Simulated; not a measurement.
**GaSb: a changed input and its effect**

System: GaSb (2 atoms in the cell).
Method of run A: DFT PBE, scalar-relativistic, plane waves, PAW, no spin polarisation.

The structure derives from a Materials Project entry. Text and figures count atoms from 1; the logs count them from 0 in places.

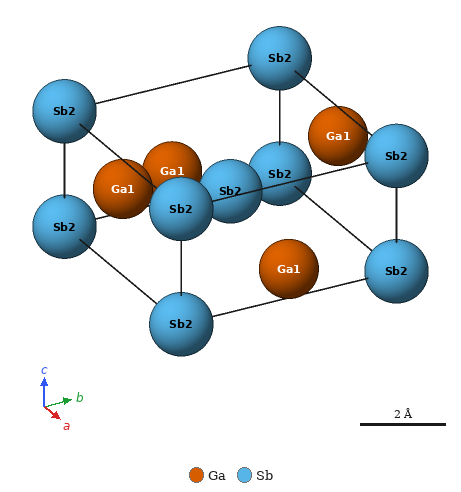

Fig. 1: The input geometry (spheres-only view of the cell 2 times as large as that of the calculation, set on its symmetry axes, seen at an oblique angle; atoms are numbered from 1 in the order of the input).

The input, run A:
```yaml
crystal:
  lattice:
    - [-2.9127201569, 2.9127201569, 1.53956577]
    - [2.9127201569, -2.9127201569, 1.53956577]
    - [2.9127201569, 2.9127201569, -1.53956577]
  atoms:
    - { symbol: Ga, position: [0.25, 0.75, 0.5] }
    - { symbol: Sb, position: [0.0, 0.0, 0.0] }
basis:
  ecutwfc: 420
kpoints:
  mp_grid: { grid: [16, 16, 16] }
hamiltonian:
  xc: pbe
scf:
  occupations: { method: gaussian, width: 0.1 }
output:
  forces: true
  stress: true
  eigenvalues: true
```

Command:
```bash
dft run input.yaml --threads 1 --pin off --max-ram 1331MiB --backend cpu --events-out ev --progress --plain --runs-dir out
```

Hardware: 1 thread of an x86-64 CPU, shared host.

Output, shortened to warnings, some set-up lines, iterations and results (run A):
```
Basis set: ecut = 420 eV, 1037 PW (Γ), exchange–correlation on 60×60×60 points (8 copies of the dense FFT grid, shifted against one another)
Symmetry: 8 space group operations
k-points: 349 of 4096 (time reversal used)
Initial density: superposition of atomic densities (neutral atoms: chi_scale 0, normalization atom), corrected by the library's trained network
[...]
SCF iter   1: F=—  HF=-10267.379758 eV  |F-HF|=—  |Δ(HF+E_count)|=         —  Δρ=1.35e-3  dr2=9.40e-4  ethr=1.77e-3  ⟨swp⟩=5.5  Hψ=30686  notcnv=0
SCF iter   2: F=—  HF=-10267.378895 eV  |F-HF|=—  |Δ(HF+E_count)|=   8.63e-4  Δρ=8.26e-4  dr2=4.61e-4  ethr=3.36e-6  ⟨swp⟩=2.0  Hψ=12499  notcnv=0
SCF iter   3: F=—  HF=-10267.378938 eV  |F-HF|=—  |Δ(HF+E_count)|=   4.30e-5  Δρ=5.06e-4  dr2=6.81e-5  ethr=1.65e-6  ⟨swp⟩=2.0  Hψ=11144  notcnv=0
SCF iter   4: F=—  HF=-10267.378876 eV  |F-HF|=—  |Δ(HF+E_count)|=   6.17e-5  Δρ=2.01e-4  dr2=1.11e-5  ethr=2.43e-7  ⟨swp⟩=2.0  Hψ=9357  notcnv=0
SCF iter   5: F=—  HF=-10267.378866 eV  |F-HF|=—  |Δ(HF+E_count)|=   9.79e-6  Δρ=1.11e-4  dr2=3.21e-6  ethr=3.95e-8  ⟨swp⟩=2.0  Hψ=10322  notcnv=0
SCF iter   6: F=—  HF=-10267.378864 eV  |F-HF|=—  |Δ(HF+E_count)|=   2.14e-6  Δρ=1.54e-5  dr2=1.18e-7  ethr=1.15e-8  ⟨swp⟩=2.0  Hψ=11144  notcnv=0
SCF iter   7: F=-10267.378864 eV  HF=-10267.378864 eV  |F-HF|=1.06e-8  |Δ(HF+E_count)|=   3.07e-8  Δρ=6.11e-6  dr2=1.23e-8  ethr=3.57e-10  ⟨swp⟩=4.9  Hψ=23634  notcnv=0
SCF 1 converged in 7 iterations: F = -10267.378864 eV  dr2 = 1.23e-8
SCF converged after 7 iterations
Free energy (F): -10267.378864 eV
Harris-Foulkes:  -10267.378864 eV  (|F-HF|=1.06e-8)
Internal energy: -10267.374148 eV  (E = F + TS)
E sigma→0 (E₀):  -10267.376506 eV
Entropy (-TS):   -0.004716 eV (-2.358 meV/atom)
Fermi energy:    8.816957 eV
--- Per-component energies (eV) ---
  E_band       = -226.579788
  E_kinetic    = 319.442241
  E_local      = -3478.694298  (includes V_loc(G=0)·N_el)
  E_nonlocal   = 784.522634
  E_hartree    = 1600.890580
  E_xc         = -206.575226
  E_vxc        = -152.709945  (∫ρ·V_xc dr)
  E_paw        = -6561.331097  (= ΣΔE_a)
  E_vpaw       = -900.929231  (= ΣTr[D̂ρ^β])
  E_aug_tail   = -0.000126  (compensation charges beyond the density's cutoff)
  E_ewald      = -2725.628855
  E_smearing   = -0.004716  (= −TS)
  E_closure    = -0.000000  (closes the sum)
  Σ components = -10267.378864   (vs F -10267.378864, Δ=0.00e0)
--- Forces (eV/Å), atoms counted from 1 ---
  atom   1  Ga    -0.00000000     0.00000000     0.00000000
  atom   2  Sb    -0.00000000     0.00000000     0.00000000
  max |Σ_I F_I| component: 3.12e-17 eV/Å
--- Stress (GPa, compression-positive) ---
       -4.329102       0.000000       0.000000
        0.000000      -4.329102       0.000000
        0.000000       0.000000      -0.909325
  P = ⅓ Tr σ = -3.1892 GPa (-31.892 kbar)
```

The input of run B differs as follows (lines with − go, lines with + come):
```diff
-    - [-2.9127201569, 2.9127201569, 1.53956577]
-    - [2.9127201569, -2.9127201569, 1.53956577]
-    - [2.9127201569, 2.9127201569, -1.53956577]
+    - [-2.6179971142, 2.6989679043, 1.500312389]
+    - [2.6345086529, -2.6850969393, 1.5048830895]
+    - [2.6346829243, 2.7017827493, -1.4763024446]
-    - { symbol: Ga, position: [0.25, 0.75, 0.5] }
-    - { symbol: Sb, position: [0.0, 0.0, 0.0] }
+    - { symbol: Ga, position: [0.24760596, 0.7431024927, 0.5034575007] }
+    - { symbol: Sb, position: [0.00239404, 0.0068975073, -0.0034575007] }
-  mp_grid: { grid: [16, 16, 16] }
+  mp_grid: { grid: [14, 14, 10] }
```

How does run B compare with run A?

With the same functional and potentials, run B lies 34.3 meV per atom higher (other lines of the input change too). The pressure goes from −3.19 to 8.57 GPa. The largest force goes from 0.000 to 0.182 eV/Å. The volume per atom goes from 26.12 to 21.38 Å³. The number of SCF iterations is the same. The irreducible k-points go from 349 to 984. The plane waves at Γ go from 1037 to 823.

Output, shortened to warnings, some set-up lines, iterations and results (run B):
```
Basis set: ecut = 420 eV, 823 PW (Γ), exchange–correlation on 60×60×60 points (8 copies of the dense FFT grid, shifted against one another)
Symmetry: 1 space group operations
k-points: 984 of 1960 (time reversal used)
Initial density: superposition of atomic densities (neutral atoms: chi_scale 0, normalization atom), corrected by the library's trained network
[...]
SCF iter   1: F=—  HF=-10267.311260 eV  |F-HF|=—  |Δ(HF+E_count)|=         —  Δρ=1.66e-3  dr2=1.00e-3  ethr=1.77e-3  ⟨swp⟩=5.2  Hψ=84260  notcnv=0
SCF iter   2: F=—  HF=-10267.310310 eV  |F-HF|=—  |Δ(HF+E_count)|=   9.51e-4  Δρ=1.05e-3  dr2=4.83e-4  ethr=3.57e-6  ⟨swp⟩=2.0  Hψ=35492  notcnv=0
SCF iter   3: F=—  HF=-10267.310312 eV  |F-HF|=—  |Δ(HF+E_count)|=   1.96e-6  Δρ=5.36e-4  dr2=1.01e-4  ethr=1.73e-6  ⟨swp⟩=2.0  Hψ=26414  notcnv=0
SCF iter   4: F=—  HF=-10267.310265 eV  |F-HF|=—  |Δ(HF+E_count)|=   4.69e-5  Δρ=2.21e-4  dr2=1.05e-5  ethr=3.62e-7  ⟨swp⟩=2.0  Hψ=26494  notcnv=0
SCF iter   5: F=—  HF=-10267.310259 eV  |F-HF|=—  |Δ(HF+E_count)|=   6.24e-6  Δρ=1.21e-4  dr2=2.97e-6  ethr=3.75e-8  ⟨swp⟩=2.0  Hψ=29318  notcnv=0
SCF iter   6: F=—  HF=-10267.310257 eV  |F-HF|=—  |Δ(HF+E_count)|=   1.59e-6  Δρ=2.46e-5  dr2=1.40e-7  ethr=1.06e-8  ⟨swp⟩=2.0  Hψ=31203  notcnv=0
SCF iter   7: F=-10267.310257 eV  HF=-10267.310257 eV  |F-HF|=6.66e-10  |Δ(HF+E_count)|=   1.72e-8  Δρ=3.21e-6  dr2=2.03e-9  ethr=3.57e-10  ⟨swp⟩=4.7  Hψ=60994  notcnv=0
SCF 1 converged in 7 iterations: F = -10267.310257 eV  dr2 = 2.03e-9
SCF converged after 7 iterations
Free energy (F): -10267.310257 eV
Harris-Foulkes:  -10267.310257 eV  (|F-HF|=6.66e-10)
Internal energy: -10267.307559 eV  (E = F + TS)
E sigma→0 (E₀):  -10267.308908 eV
Entropy (-TS):   -0.002698 eV (-1.349 meV/atom)
Fermi energy:    11.837114 eV
--- Per-component energies (eV) ---
  E_band       = -151.863718
  E_kinetic    = 324.751006
  E_local      = -3182.479448  (includes V_loc(G=0)·N_el)
  E_nonlocal   = 785.694621
  E_hartree    = 1489.416456
  E_xc         = -209.166414
  E_vxc        = -156.322920  (∫ρ·V_xc dr)
  E_paw        = -6562.247886  (= ΣΔE_a)
  E_vpaw       = -902.342157  (= ΣTr[D̂ρ^β])
  E_aug_tail   = -0.000121  (compensation charges beyond the density's cutoff)
  E_ewald      = -2913.275774
  E_smearing   = -0.002698  (= −TS)
  E_closure    = -0.000000  (closes the sum)
  Σ components = -10267.310257   (vs F -10267.310257, Δ=0.00e0)
--- Forces (eV/Å), atoms counted from 1 ---
  atom   1  Ga    -0.00194139    -0.14922035     0.10385539
  atom   2  Sb     0.00194105     0.14922221    -0.10385564
  max |Σ_I F_I| component: 1.86e-6 eV/Å
--- Stress (GPa, compression-positive) ---
       10.954307      -0.302731      -0.357246
       -0.302731       6.326440       0.111197
       -0.357246       0.111197       8.441036
  P = ⅓ Tr σ = 8.5739 GPa (85.739 kbar)
```

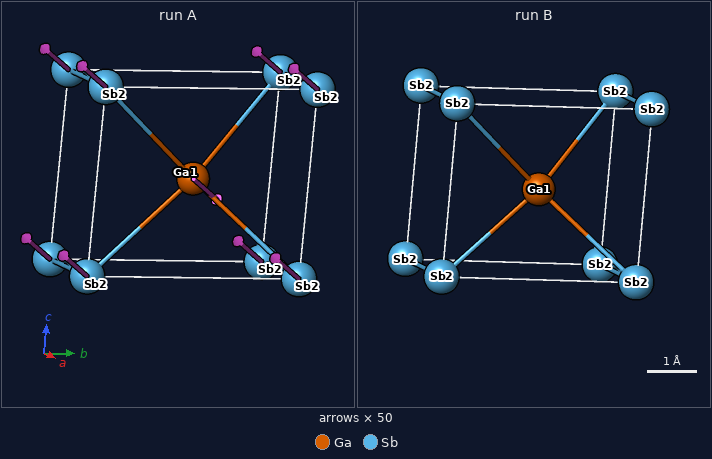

Fig. 2: The two input geometries at one scale (ball-and-stick view of the reduced cell, seen slightly off an axis). The pink arrows on the first give the shifts of the atoms relative to the cell, with their mean removed, magnified 50 times. The largest moves relative to the cell, 0.029 Å, are those of Ga1 and Sb2. Largest moves by element: Ga 0.029 Å, Sb 0.029 Å. (The mean shift of all atoms is removed.) The volume changes by −18.2 %, with a 3.079 → 3.005 Å (−2.4 %), b 4.398 → 4.048 Å (−7.9 %), c 4.398 → 4.052 Å (−7.9 %), α 83.0° → 83.6°, β 69.5° → 69.0°, γ 69.5° → 68.3°. Among the contacts that change: Ga1–Sb2 3.013 → 2.732 Å, Sb2–Sb2 3.079 → 3.005 Å.

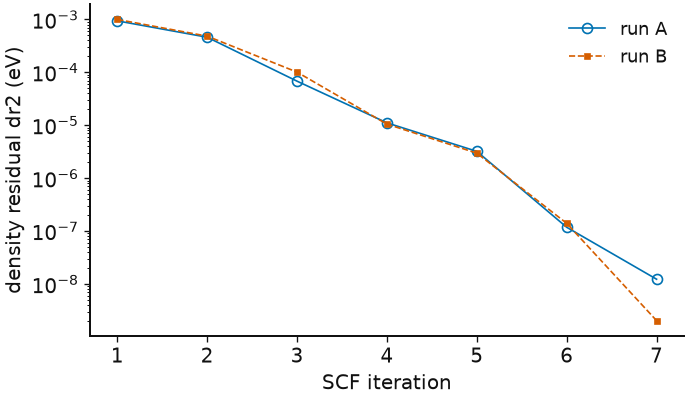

Fig. 3: Convergence of the two runs: density residual dr2 against the SCF iteration. Run A takes 7 iterations in all, and run B takes 7.

The two runs side by side:

| quantity | run A | run B |
| --- | --- | --- |
| outcome | converged | converged |
| free energy per atom (eV) | −5133.6894 | −5133.6551 |
| energy per atom, smearing taken to zero (eV) | −5133.6883 | −5133.6545 |
| gap on the mesh (eV) | 0.00 | 0.00 |
| pressure (GPa) | −3.19 | 8.57 |
| volume per atom (Å³) | 26.12 | 21.38 |
| largest force (eV/Å) | 0.000 | 0.182 |
| SCF iterations | 7 | 7 |
| irreducible k-points | 349 | 984 |
| plane waves at Γ | 1037 | 823 |
| wall time (shared host) | 61 s | 2.1 min |

For run B: The cell is under a pressure of 8.6 GPa at this level, so it is not at its equilibrium volume.
